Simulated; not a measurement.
A structure file:

```xyz
4
Lattice="3.0919 0.0000 0.0000 -1.5460 2.6777 0.0000 0.0000 0.0000 5.0743" Properties=species:S:1:pos:R:3 pbc="T T T"
Si    0.0000    1.7851    5.0722
Si    1.5460    0.8926    2.5350
C     0.0000    1.7851    1.9050
C     1.5460    0.8926    4.4421
```

### Before looking at a picture, describe the arrangement of atoms.

It has the composition SiC. The structure has P6_3mc (No. 186) symmetry and a primitive hexagonal lattice. The arrangement is known as wurtzite. One cell contains 2 Si, 2 C, 4 atoms in all. The coordination shell of Si holds four C in a tetrahedral arrangement at 1.89 to 1.91 Å. C is linked to four Si in a tetrahedral arrangement at 1.89 to 1.91 Å. The bonds build a three-dimensional framework.

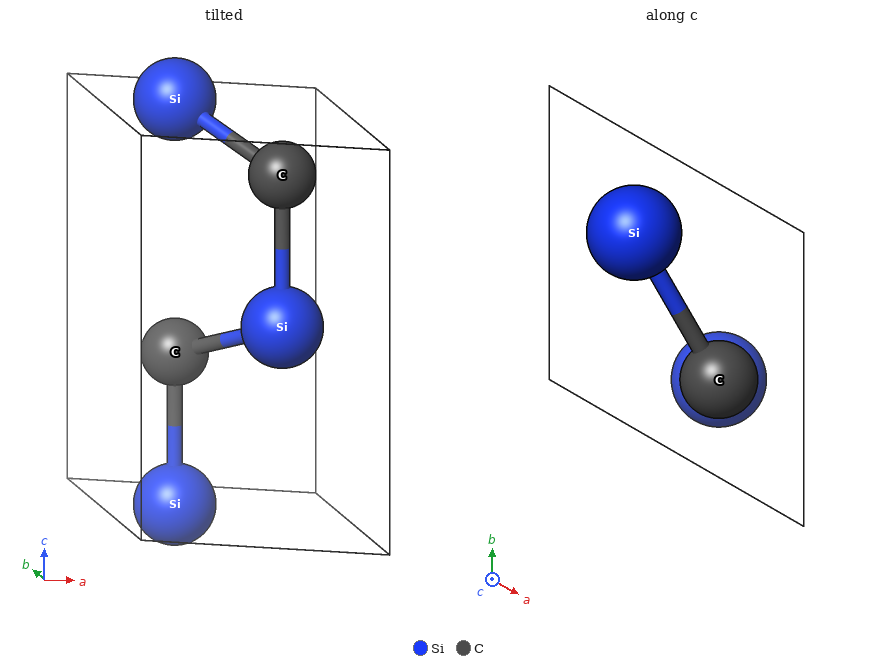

A ball-and-stick rendering, viewed slightly off an axis and along the c axis. The wireframe shows the conventional unit cell. Colours: silicon blue, carbon dark grey.

Its origin is a structure listed in the Materials Project. Earlier steps of the study, as a rule a relaxation of our own, may have changed the cell and positions, so they can lie some per cent off the listed ones. It was run through an electronic-structure code as a DFT input.

Run time: a run of the PBE single point behind this (48 atoms in its input) took 2.6 s (wall time) on 4 threads of AMD EPYC 9R14 (Zen 4), with a peak memory of 1 GiB. Command: `dft run input.yaml --threads 4 --pin off --max-ram 6144MiB --backend cpu --events-out ev --progress --plain --runs-dir out`. The host was shared, and the program was a development build.
